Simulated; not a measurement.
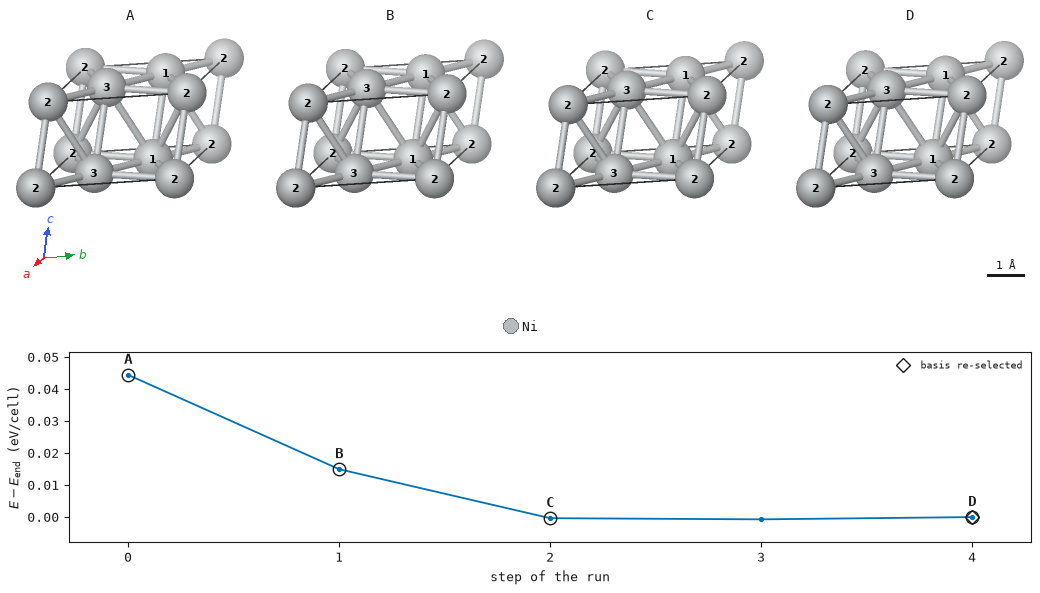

Frames of a relaxation of crystalline Ni (set up in R-3m), marked on the history of the run. The picture is a ball-and-stick view of the cell of the calculation, seen slightly off an axis.

Case: film's bulk on the substrate's plane, third vector and atoms relaxed.

All numbers below come from DFT LDA, scalar-relativistic, plane waves, PAW.

Input
```yaml
crystal:
  lattice:
    - [3.9621891213, 0.0, 0.0]
    - [-1.9810945606, 3.4313564336, 0.0]
    - [-1.3207297071, 0.0, 2.1162403819]
  atoms:
    - { symbol: Ni, position: [0.3333333333, 0.6666666667, 0.0], spin: 0.7 }
    - { symbol: Ni, position: [0.0, 0.0, 0.0], spin: 0.7 }
    - { symbol: Ni, position: [0.6666666667, 0.3333333333, 0.0], spin: 0.7 }
basis:
  ecutwfc: 420
kpoints:
  mp_grid: { grid: [9, 9, 16] }
hamiltonian:
  xc: lda
scf:
  occupations: { method: gaussian, width: 0.1 }
output:
  forces: true
  stress: true
  eigenvalues: true
  populations: true
magnetization:
  spin_polarized: true
relax:
  adjacent_minimum: "off"
  f_tol: 0.01
  max_steps: 50
  cell: { fix: [a, b, gamma], stress_tol: 0.1 }
```

Run as
```bash
dft run input.yaml --threads 4 --pin off --max-ram 8192MiB --backend cpu --events-out ev --progress --plain --runs-dir out
```

What happens along the run?

The atoms keep their places relative to the cell (all moves are under 0.005 Å). The volume changes by −3.2 %, with a = b unchanged at 3.962 Å, c 2.495 → 2.436 Å (−2.3 %), α 74.6° → 74.3°, β 122.0° → 122.8°. Some distances before and after: Ni1–Ni1 2.495 → 2.436 Å. The space group, which depends on the tolerance, stays R-3m (No. 166). After 3 accepted moves (4 points after the start) the energy has fallen by 44.5 meV per cell of the calculation. All forces vanish by symmetry, so only the cell relaxes. Pressure: 18.03 GPa at the start and 26.91 GPa at the end. At 1 point the geometry stayed and the basis and grid were re-selected for the new cell (energy shift of 0.7 meV per cell of the calculation at most each time). Energy changes below include the shifts from bases selected anew. From step 0 to 1: volume −1.4 %, energy −29.5 meV per cell of the calculation. From step 1 to 2: volume −2.2 %, energy −15.3 meV per cell of the calculation. From step 2 to 4: volume +0.3 %, energy +0.3 meV per cell of the calculation.

Timing: a run of the LDA cell relaxation behind this (3 atoms in its input) needed 36 s (wall time) on 4 threads of Intel Xeon 6975P-C (Granite Rapids), with a peak memory of 0.83 GiB. The host was shared, so the time is rough. The program was a development build.
